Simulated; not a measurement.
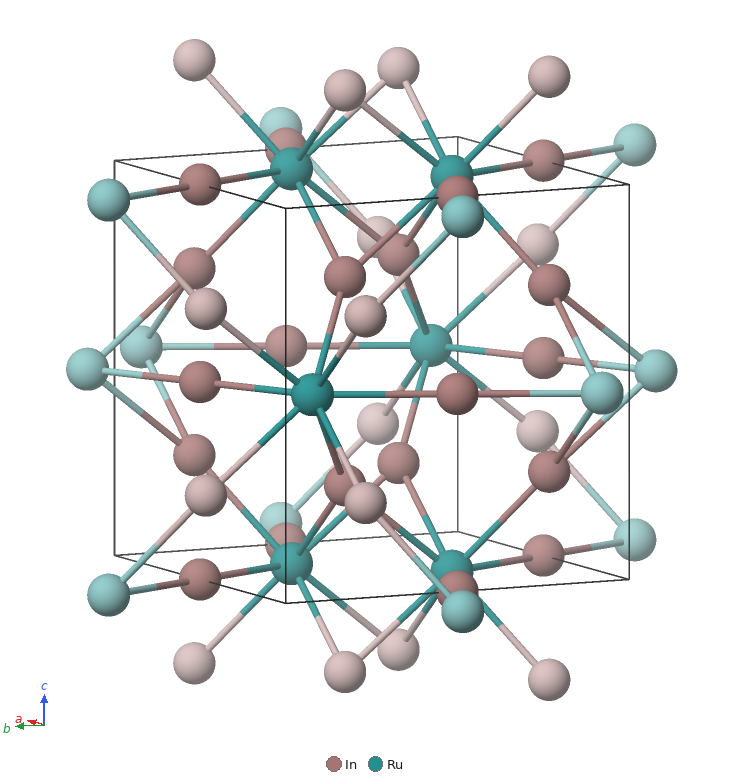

The figure gives a ball-and-stick picture of the atoms, viewed from a general direction. One conventional unit cell is framed, with atoms on its boundary repeated. Atoms just outside the outline that bond to atoms inside are added, in fainter colours.

In$_{3}$Ru, space group P4_2/mnm (No. 136), a = 7.02 Å, b = 7.02 Å, c = 7.30 Å, α = 90.00°, β = 90.00°, γ = 90.00°.

Level of theory and settings: DFT, PBE0, plane waves, PAW, plane waves up to 420 eV, k-points on a 2×2×2 grid, no spin polarisation.

Metal or not?

Answer. A semiconductor at this level, with a gap of 1.18 eV, indirect; the smallest direct gap is 1.72 eV.

What pressure does the calculation give for this cell?

Answer. The computed pressure is -0.7 GPa (stretched: it would shrink).

The cell started as a structure listed in the Materials Project. Earlier steps of the study may have refined or changed the cell and positions. The program was used for an electronic-structure calculation on it.

Cost: the PBE0 single point behind this (16 atoms in its input) took 1.8 min (wall time) on one NVIDIA H100 GPU, with 2 threads of AMD EPYC 7R13 (Zen 3). The host was shared, so the time is rough. The program was a development build.
